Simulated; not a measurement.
Input file:

```
crystal:
  lattice:
    - [4.6102358844, 0.0, 0.0]
    - [0.0, 6.5198581135, 0.0]
    - [0.0, 0.0, 26.525589711]
  atoms:
    - { symbol: In, position: [0.5, 0.5, 0.2827458346] }
    - { symbol: Sb, position: [0.0, 0.75, 0.2827458346] }
    - { symbol: In, position: [0.0, 0.0, 0.3696475007] }
    - { symbol: Sb, position: [0.5, 0.25, 0.3696475007] }
    - { symbol: In, position: [0.5, 0.5, 0.4565491669] }
    - { symbol: Sb, position: [0.0, 0.75, 0.4565491669] }
    - { symbol: In, position: [0.0, 0.0, 0.5434508331] }
    - { symbol: Sb, position: [0.5, 0.25, 0.5434508331] }
    - { symbol: In, position: [0.5, 0.5, 0.6303524993] }
    - { symbol: Sb, position: [0.0, 0.75, 0.6303524993] }
    - { symbol: In, position: [0.0, 0.0, 0.7172541654] }
    - { symbol: Sb, position: [0.5, 0.25, 0.7172541654] }
basis:
  ecutwfc: 420
kpoints:
  mp_grid: { grid: [8, 6, 1] }
hamiltonian:
  xc: pbesol
scf:
  occupations: { method: gaussian, width: 0.1 }
output:
  forces: true
  stress: true
  eigenvalues: true
  write_density: true
  write_potential: true
  elf: true
  volumetric_format: npy
efield:
  axis: 3
  dipole_correction: true
```

Run with:

```sh
dft run input.yaml --threads 2 --pin off --max-ram 5120MiB --backend cpu --events-out ev --progress --plain --runs-dir out
```

Not relaxed (largest force 1.1 eV/Å).

Method: DFT PBEsol, scalar-relativistic, plane waves, PAW.

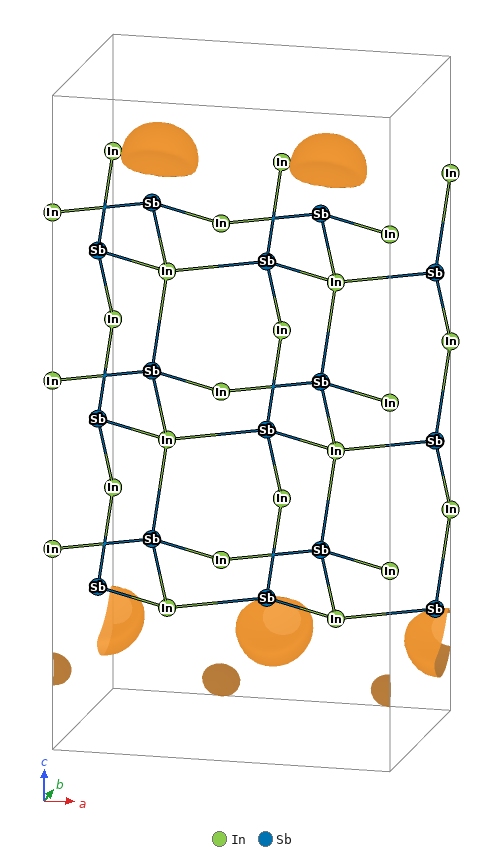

InSb (slab). Isosurface of the ELF at 0.75 (orange), seen slightly off an axis. Only the valence region is drawn (cores and ρ < 0.01 e/Å³ removed). Sticks mark near contacts.

Where are the electrons localised?

Answer. At this value the surface marks out two lobes on Sb, pointing away from the bonds (lone pairs), counted in one cell of 12 atoms. Counts are for one cell; the picture repeats the cell along the surface.

Values along some short contacts:
In–Sb (2.82 Å): the ELF peaks at about 0.65 between the atoms.

Run time: the PBEsol single point behind this (12 atoms in its input) took 2.4 min on 2 threads of Intel Xeon at 2.7 GHz, with a peak memory of 2 GiB. The host was shared with other jobs. The program was a development build.
